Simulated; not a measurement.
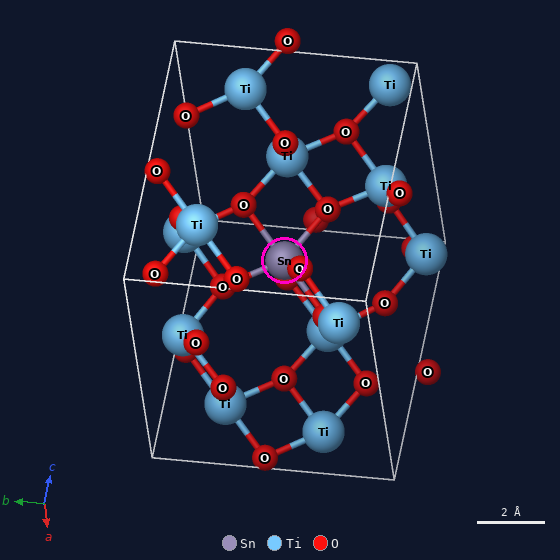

Drawn in the ball-and-stick manner and seen from a general direction. The supercell is drawn as a box. The host is TiO2, in a cell of 30 sites, and the cell is neutral. A ring marks the defect's site.

Name the defect and give its surroundings.

Tin on a titanium site (a substitutional impurity). It is bonded to six O at about 2.0 to 2.1 Å. Some metal-metal contacts may not be counted.

The atoms were relaxed in the host's cell with DFT PBE, scalar-relativistic, plane waves, PAW.

The PBE relaxation behind this (30 atoms in its input) took 22 s (wall time) on 8 threads of Arm Neoverse V2, with a peak memory of 1.1 GiB. The machine was shared, and the program was a development build.
